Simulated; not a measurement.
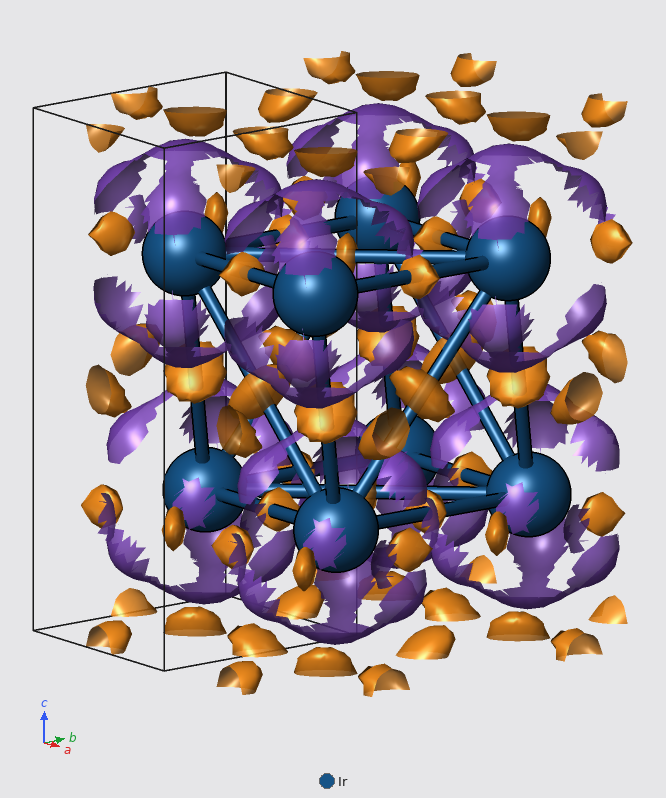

Ir. Density of the crystal less the sum of free-atom densities: orange surfaces at +0.04 and purple ones at −0.04 e/Å³, in the conventional cell, repeated, seen slightly off an axis (the regions close to the nuclei are left out). Cores are masked to 0.9 Å (Ir).

Space group P6_3/mmc. This isn't the usual form at ambient conditions. The cell comes from a database of computed structures, not from a measurement.

Level of theory: DFT PBE, scalar-relativistic, plane waves, PAW.

The plotted fields are those of the smooth pseudo-waves, so they aren't physical inside the PAW spheres.

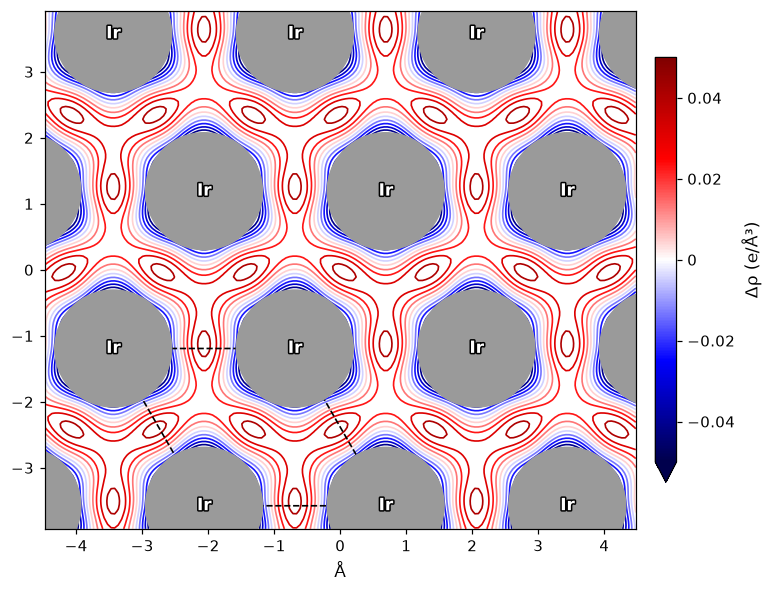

The same field as a map on the (001) plane of the conventional cell, with grey discs over the atomic cores.

**Read the map: where is density gained and where lost?**

Ir–Ir (2.74 Å): Δρ is +0.05 e/Å³ at the midpoint.
- Over the whole cell, outside the masked cores, the largest gain, 0.05 e/Å³, lies 1.4 Å from an iridium nucleus, and the largest loss lies at the edge of the masked core of Ir.
- The rearranged charge, half the integral of |Δρ|, is about 0.16 e an atom.

The run took 14 s on 1 thread of Arm Neoverse V2 (shared host), peak memory 0.34 GiB.
